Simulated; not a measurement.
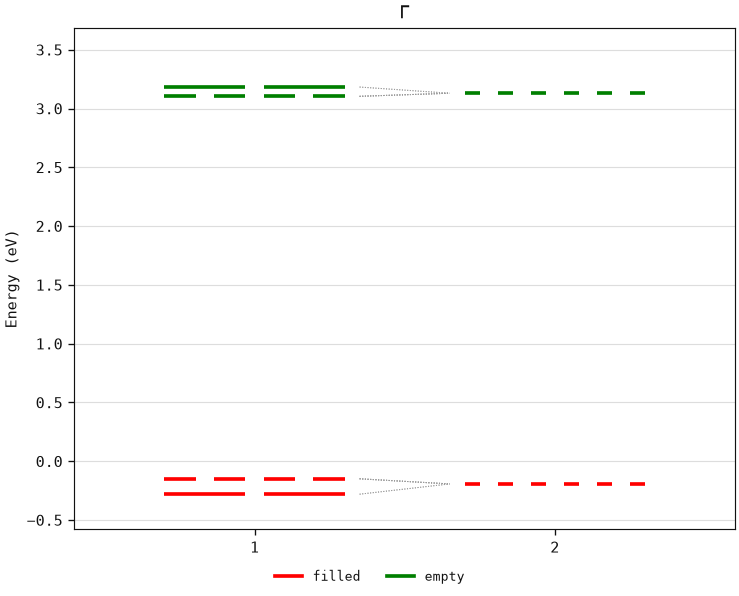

Levels at Γ, each bar one state with spin counted. Zero is the valence top without spin-orbit coupling, and the two sets are aligned on the mean of the six top valence states at Γ.

System: cubic perovskite-type BaZrO₃, space group Pm-3m (No. 221), 5 atoms in the cell; cubic a = 4.191 Å. Run without spin-orbit coupling: LDA, built-in PAW, 6×6×6 k mesh, 420 eV cutoff, Fermi-Dirac smearing of 0.05 eV. Run with it: LDA, built-in PAW, 5×5×5 k mesh, 420 eV cutoff, Fermi-Dirac smearing of 0.05 eV. Neither carries moments.

### Which column includes spin-orbit coupling?

Column 1: it splits levels that are degenerate in column 2.

### How does spin-orbit coupling split the valence top at Γ?

The threefold valence top at Γ (six states with spin) splits into a fourfold level on top and a twofold one 0.13 eV below it, the split-off level.

### What happens to the direct gaps?

The vertical gap goes from 3.32 to 3.25 eV at Γ. The lowest empty level at Γ is threefold itself and splits by 0.08 eV.

The PAW data sets were made with another functional. LDA, GGA and most meta-GGA functionals understate gaps.

Wall time of the runs with 5 atoms in the input: LDA band structure, 11 s on one thread of Intel Xeon at 2.3 GHz; LDA band structure with spin-orbit coupling, 27 s on 2 threads of Intel Xeon Platinum 8488C (Sapphire Rapids). The times give a sense of scale, and aren't a controlled comparison. The hosts were shared with other jobs. The program was a development build.
